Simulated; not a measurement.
## Run report: Ni2Si, single-point calculation

Ni2Si (P6₃/mmc, 6 atoms in the cell), set up with DFT, PBEsol, plane waves, PAW.

The structure derives from an entry of the Crystallography Open Database.

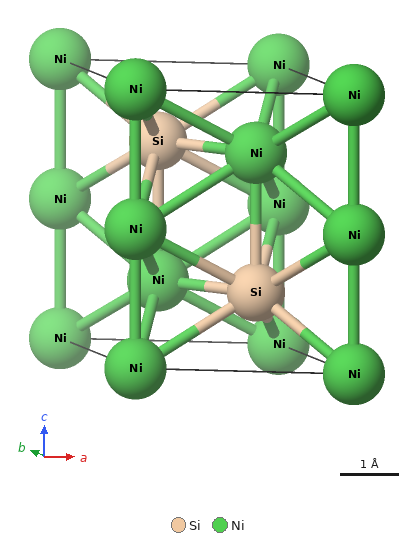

*The structure (ball-and-stick view of the cell of the calculation, seen slightly off an axis). An atom can appear more than once, as a periodic image.*

## Input file
```yaml
crystal:
  lattice:
    - [3.8684636528, 0.0, 0.0]
    - [-1.9342318264, 3.350187797, 0.0]
    - [0.0, 0.0, 4.9169852583]
  atoms:
    - { symbol: Si, position: [0.3333333333, 0.6666666667, 0.75] }
    - { symbol: Si, position: [0.6666666667, 0.3333333333, 0.25] }
    - { symbol: Ni, position: [0.0, 0.0, 0.0] }
    - { symbol: Ni, position: [0.0, 0.0, 0.5] }
    - { symbol: Ni, position: [0.3333333333, 0.6666666667, 0.25] }
    - { symbol: Ni, position: [0.6666666667, 0.3333333333, 0.75] }
kpoints:
  mp_grid: { grid: [9, 9, 7] }
hamiltonian:
  xc: pbesol
  pseudopotentials: { kind: paw, source: jth }
scf:
  occupations: { method: cold, width: 0.1 }
output:
  forces: true
  eigenvalues: true
  stress: true
```

Machine: 4 threads of Intel Xeon (Granite Rapids), 32 GiB of memory available, shared host.

Launch command:
```bash
dft run input.yaml --threads 4 --pin off --max-ram 10240MiB --backend cpu --events-out ev --progress --plain --runs-dir out
```

## Output
```
Error: inconsistent input (hamiltonian.pseudopotentials.source, hamiltonian.xc, hamiltonian.pseudopotentials.xc_functional): this build's library has no table of `source: jth` for `kind: paw` and the PBEsol files: it has one for `kind: paw` and the PBE files, or for `kind: paw` and the LDA files. Leave `source` out
```

## Outcome

```json
{"quantity": "outcome", "value": "refused by the program"}
{"quantity": "space group (tolerance 0.01 Å)", "value": "P6₃/mmc (194)"}
```

## What went wrong

Settings noted for this run: scf.occupations.method set to cold (from gaussian); hamiltonian.pseudopotentials set to {"kind": "paw", "source": "jth"}; basis.ecutwfc removed. The program refused the input: “inconsistent input (hamiltonian.pseudopotentials.source, hamiltonian.xc, hamiltonian.pseudopotentials.xc_functional): this build's library has no table of `source: jth` for `kind: paw` and the PBEsol files: it has one for `kind: paw` and the PBE files, or for `kind: paw` and the LDA files. Leave `source` out”

The run behind this (6 atoms in its input) lasted 0.02 s of wall time on 4 threads of Intel Xeon 6975P-C (Granite Rapids). The machine was shared, and the program was a development build.
